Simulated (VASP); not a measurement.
**Two runs on HfO2**

System: HfO2 (P4₂/mnm, 6 atoms in the cell).
Method of run 1: Kohn-Sham DFT of a periodic cell, PBE with TS, VASP PAW PBE potentials, recommended, no spin polarisation (VASP 6.6.1).

The structure derives from a Materials Project entry. 

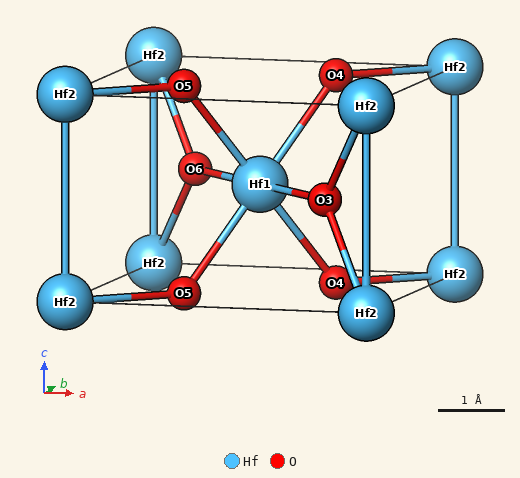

The structure as given in the input (ball-and-stick view of the cell of the calculation, seen slightly off an axis; atoms are numbered from 1 in the order of the input). Near neighbours in the crystal (not all of them lie inside the picture): Hf has 2 Hf at 3.21 Å and 6 O at 2.08 Å; O has 3 Hf at 2.08 Å.

### INCAR, run 1
```
ALGO     = Normal         # electronic algorithm
EDIFF    = 1E-6           # SCF threshold, eV
EDIFFG   = -0.005         # ionic threshold
ENCUT    = 600            # plane-wave cutoff, eV
GGA      = PE             # functional
IBRION   = 2              # ionic algorithm
ISIF     = 3              # what is computed and relaxed
ISMEAR   = -1             # smearing method
IVDW     = 2              # dispersion correction
LASPH    = T              # aspherical terms in the spheres
LCHARG   = F              # write CHGCAR
LREAL    = F              # projectors in reciprocal space
LWAVE    = F              # write WAVECAR
NELM     = 60             # most SCF steps
NSW      = 60             # ionic steps
PREC     = Accurate       # precision mode
SIGMA    = 0.05           # smearing width, eV
```

### KPOINTS, run 1
```
k-points
0
Gamma
  6 6 8
```

### POSCAR, run 1
```
HfO2
1.0
    4.8135329900      0.0000000000      0.0000000000
    0.0000000000      4.8135329900      0.0000000000
    0.0000000000      0.0000000000      3.2054154100
Hf O
2 4
Direct
    0.5000000000      0.5000000000      0.5000000000
    0.0000000000      0.0000000000      0.0000000000
    0.8050448800      0.1949551200      0.5000000000
    0.6949551200      0.6949551200      0.0000000000
    0.3050448800      0.3050448800      0.0000000000
    0.1949551200      0.8050448800      0.5000000000
```

Command:
```bash
cat potpaw_PBE.64/Hf_pv/POTCAR potpaw_PBE.64/O/POTCAR > POTCAR
mpirun -np 1 vasp_std > vasp.out
```

Hardware: 1 thread of AMD EPYC (Zen 5), 128 GiB of memory available, shared host.

### OSZICAR and lines of OUTCAR (run 1)
```
N       E                     dE             d eps       ncg     rms          rms(c)
DAV:   1     0.299842656831E+03    0.29984E+03   -0.27476E+04  2608   0.186E+03
DAV:   2    -0.564045102654E+02   -0.35625E+03   -0.35039E+03  3462   0.424E+02
DAV:   3    -0.715858658180E+02   -0.15181E+02   -0.15153E+02  2998   0.841E+01
DAV:   4    -0.717705857102E+02   -0.18472E+00   -0.18460E+00  3512   0.100E+01
DAV:   5    -0.717727172772E+02   -0.21316E-02   -0.21305E-02  3250   0.974E-01    0.821E+01
DAV:   6    -0.610122932308E+02    0.10760E+02   -0.63813E+01  2856   0.458E+01    0.709E+01
DAV:   7    -0.608908550132E+02    0.12144E+00   -0.28100E+00  3346   0.120E+01    0.414E+01
[...]
DAV:   1    -0.608947098764E+02    0.33937E-05   -0.44566E-05  2902   0.518E-02    0.108E-02
DAV:   2    -0.608947095534E+02    0.32304E-06   -0.27473E-06  2570   0.123E-02
   7 F= -.62735580E+02 E0= -.62735580E+02  d E =-.541128E-03
       N       E                     dE             d eps       ncg     rms          rms(c)
DAV:   1    -0.608944862858E+02    0.22359E-03   -0.11550E-02  2620   0.749E-01    0.595E-02
DAV:   2    -0.608944976836E+02   -0.11398E-04   -0.19904E-04  3436   0.917E-02    0.507E-02
DAV:   3    -0.608944961099E+02    0.15737E-05   -0.21289E-06  2510   0.106E-02    0.377E-02
DAV:   4    -0.608944949506E+02    0.11593E-05   -0.42823E-06  2912   0.166E-02    0.613E-03
DAV:   5    -0.608944950868E+02   -0.13613E-06   -0.61925E-07  1428   0.557E-03
   8 F= -.62735614E+02 E0= -.62735614E+02  d E =-.343438E-04
[... from OUTCAR:]
  energy without entropy =      -60.89449509  energy(sigma->0) =      -60.89449509
 E-fermi :   3.3093     XC(G=0): -10.9085     alpha+bet :-11.0578
  external pressure =       -0.01 kB  Pullay stress =        0.00 kB
  free  energy   TOTEN  =       -62.7356144698 eV
  energy  without entropy=      -62.7356144698  energy(sigma->0) =      -62.73561447
```

The input of run 2 differs as follows (lines with − go, lines with + come):
```diff
-IVDW     = 2              # dispersion correction
+IVDW     = 13             # dispersion correction
-NELM     = 60             # most SCF steps
+NELM     = 80             # most SCF steps
```

What does this change do to the results?

The total energies belong to different models, so their difference says nothing on which is more stable or more accurate. The volume per atom goes from 12.56 to 12.52 Å³. The number of SCF iterations is the same.

### OSZICAR and lines of OUTCAR (run 2)
```
N       E                     dE             d eps       ncg     rms          rms(c)
DAV:   1     0.299842656831E+03    0.29984E+03   -0.27476E+04  2608   0.186E+03
DAV:   2    -0.564045102654E+02   -0.35625E+03   -0.35039E+03  3462   0.424E+02
DAV:   3    -0.715858658180E+02   -0.15181E+02   -0.15153E+02  2998   0.841E+01
DAV:   4    -0.717705857102E+02   -0.18472E+00   -0.18460E+00  3512   0.100E+01
DAV:   5    -0.717727172772E+02   -0.21316E-02   -0.21305E-02  3250   0.974E-01    0.821E+01
DAV:   6    -0.610122932308E+02    0.10760E+02   -0.63813E+01  2856   0.458E+01    0.709E+01
DAV:   7    -0.608908550132E+02    0.12144E+00   -0.28100E+00  3346   0.120E+01    0.414E+01
[...]
DAV:   2    -0.608914022043E+02    0.28570E-05   -0.14318E-05  3314   0.274E-02    0.214E-02
DAV:   3    -0.608914004089E+02    0.17954E-05   -0.32165E-06  2340   0.143E-02    0.356E-03
DAV:   4    -0.608914004667E+02   -0.57837E-07   -0.49899E-07  1402   0.515E-03
   8 F= -.61941519E+02 E0= -.61941519E+02  d E =-.175275E-03
       N       E                     dE             d eps       ncg     rms          rms(c)
DAV:   1    -0.608914581776E+02   -0.57769E-04   -0.38900E-04  2622   0.146E-01    0.279E-02
DAV:   2    -0.608914563191E+02    0.18585E-05   -0.97328E-06  3224   0.226E-02    0.173E-02
DAV:   3    -0.608914552238E+02    0.10953E-05   -0.20445E-06  1762   0.116E-02    0.294E-03
DAV:   4    -0.608914552343E+02   -0.10481E-07   -0.41599E-07  1388   0.464E-03
   9 F= -.61941521E+02 E0= -.61941521E+02  d E =-.177514E-03
[... from OUTCAR:]
  free energy    TOTEN  =       -60.89145523 eV
  energy without entropy =      -60.89145523  energy(sigma->0) =      -60.89145523
 E-fermi :   3.3122     XC(G=0): -10.9253     alpha+bet :-11.0920
  free  energy   TOTEN  =       -61.9415212552 eV
  energy  without entropy=      -61.9415212552  energy(sigma->0) =      -61.94152126
```

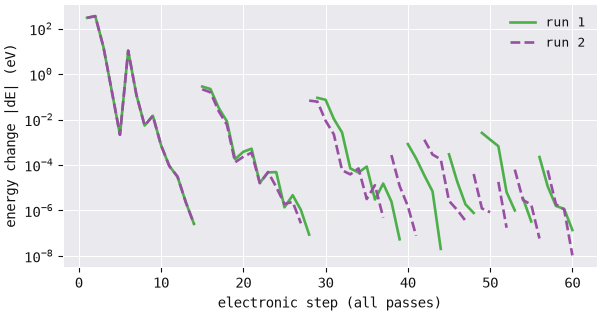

Convergence of the two runs: energy change |dE| against the electronic step. A break in a curve parts two SCF passes. Run 1 takes 60 steps in all, and run 2 takes 60.

### The two runs side by side

| quantity | run 1 | run 2 |
| --- | --- | --- |
| outcome | converged | converged |
| free energy per atom (eV) | −10.4559 | −10.3236 |
| gap on the mesh (eV) | 3.92 | 3.94 |
| pressure (GPa) | 0.00 | 0.05 |
| volume per atom (Å³) | 12.56 | 12.52 |
| largest force (eV/Å) | 0.003 | 0.005 |
| SCF iterations | 60 | 60 |
| irreducible k-points | 50 | 50 |

For both runs: Spin–orbit coupling is left out, which matters for Hf.

Run times: of two timed runs behind this (inputs of 6 atoms), the shorter took 4.7 min of wall time and the longer 4.8 min, on one MPI rank of AMD EPYC 9R45 (Zen 5). Among them: PBE+D4 cell relaxation, 4.7 min. The machines were shared with other jobs, which can slow a run.
